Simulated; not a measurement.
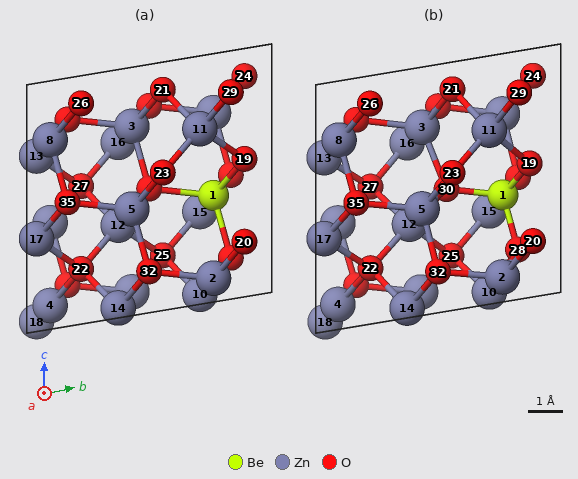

The structure of a defect cell of composition BeZn₁₇O₁₈ before (left) and after (right) a relaxation, at one scale.

Style: ball-and-stick. Shown: the cell of the calculation (origin shifted), along the a axis.

Method: DFT PBEsol, scalar-relativistic, plane waves, PAW. Settings: plane-wave cutoff 420 eV; k-point mesh 2 × 2 × 2; occupations gaussian; smearing width 0.02 eV; mesh shifted by (0.5, 0.5, 0.5); no spin polarisation; atoms relaxed in a fixed cell; force threshold 0.03 eV/Å; at most 40 steps.

**Summarise the run.**

The largest moves, 0.25 Å, are those of O atoms. Largest moves by element: O 0.25 Å, Zn 0.08 Å, Be 0.02 Å. The cell stays as it was. Among the contacts that change: Be–O 1.976 → 1.708 Å, Be–O 1.969 → 1.724 Å, O–Zn 1.969 → 2.018 Å, O–Zn 1.969 → 1.986 Å. Among the angles between lasting bonds that change: O–Zn–O 108.7° → 115.7°, O–Zn–O 110.2° → 116.9°, Zn–O–Zn 108.7° → 102.0°. Over 4 accepted moves (5 points after the start) the energy falls by 1.284 eV per cell of the calculation. The largest force component goes from 2.1 to 0.023 eV/Å. 1 step only repeated the SCF at the same geometry. The run took 39 s on 8 threads of Arm Neoverse V1, with other jobs on the host, peak memory 1.2 GiB.

Limits of the set-up: the periodic images lie only 7.6 Å apart, so the values are limited by the cell's size.
